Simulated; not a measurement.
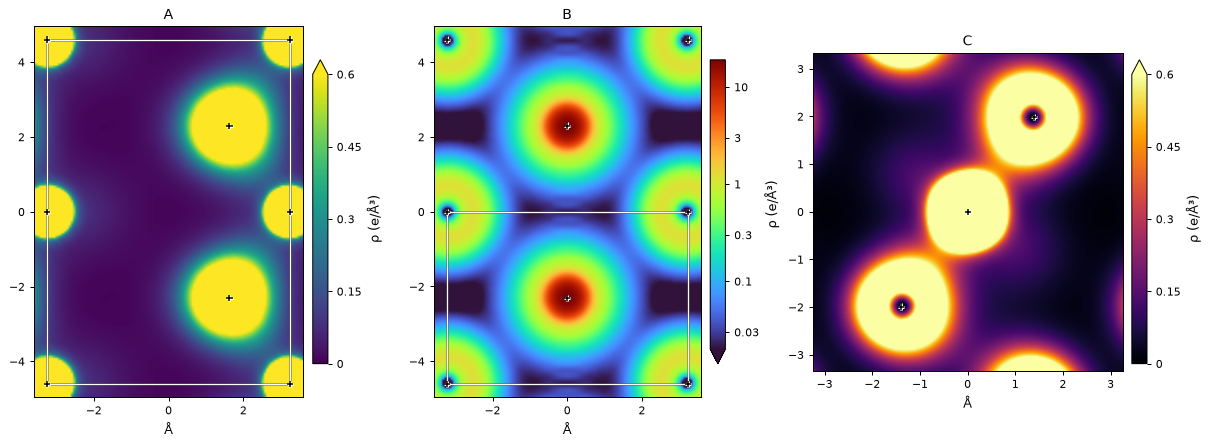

The valence charge density (pseudo) of 3 systems, each on a plane through atoms (crosses mark nuclei in the plane).

Computed with DFT, PBE, plane waves, PAW.

System 1: TiS₂, the (110) plane of the conventional cell. Space group P-3m1; started from the measured structure prototype, which need not be the ambient phase; changed on purpose from its base cell (hydrostatic strain +1.0%); computed without spin polarisation.

```cif
data_structure
_symmetry_space_group_name_H-M 'P 1'
_symmetry_Int_Tables_number 1
_cell_length_a 3.4457
_cell_length_b 3.4457
_cell_length_c 5.7993
_cell_angle_alpha 90.000
_cell_angle_beta 90.000
_cell_angle_gamma 120.000
_cell_volume 59.63
loop_
_atom_site_label
_atom_site_type_symbol
_atom_site_fract_x
_atom_site_fract_y
_atom_site_fract_z
_atom_site_occupancy
Ti1 Ti 0.00000 0.00000 0.00000 1
S1 S 0.33333 0.66667 0.24030 1
S2 S 0.66667 0.33333 0.75970 1
```

System 2: MgTe, the (011) plane of the conventional cell. Space group F-43m; a structure from a database of computed crystals, not necessarily the ambient phase; started from the database structure prototype, which need not be the ambient phase.

System 3: CsI, the (010) plane of the conventional cell. Space group Cmmm; started from the measured structure prototype, which need not be the ambient phase; changed on purpose from its base cell (shear xy strain +1.9%).

Match each panel to its system.

Answer. Panel A is system 2, MgTe: the plane holds Mg and Te. Mg–Te (2.82 Å): ρ is about 0.3 e/Å³ halfway. Panel B is system 3, CsI: the plane holds Cs and I. Cs–I (3.97 Å): ρ at the midpoint is about 0.05 e/Å³. Panel C is system 1, TiS₂: the plane holds Ti and S. Ti–S (2.43 Å): ρ at the midpoint is about 0.47 e/Å³.

Wall-clock times: PBE single point (2 runs, 2 to 3 atoms), 2.4 to 3.5 s each on 4 threads of Arm Neoverse N1; PBE relaxation (2 atoms), 3.2 s on 2 threads of Arm Neoverse V2. Launch command of the longest: `dft run input.yaml --threads 4 --pin off --max-ram 3686MiB --backend cpu --events-out ev --progress --plain --runs-dir out`. The times give a sense of scale, and aren't a controlled comparison. The hosts were shared with other jobs. The program was a development build.
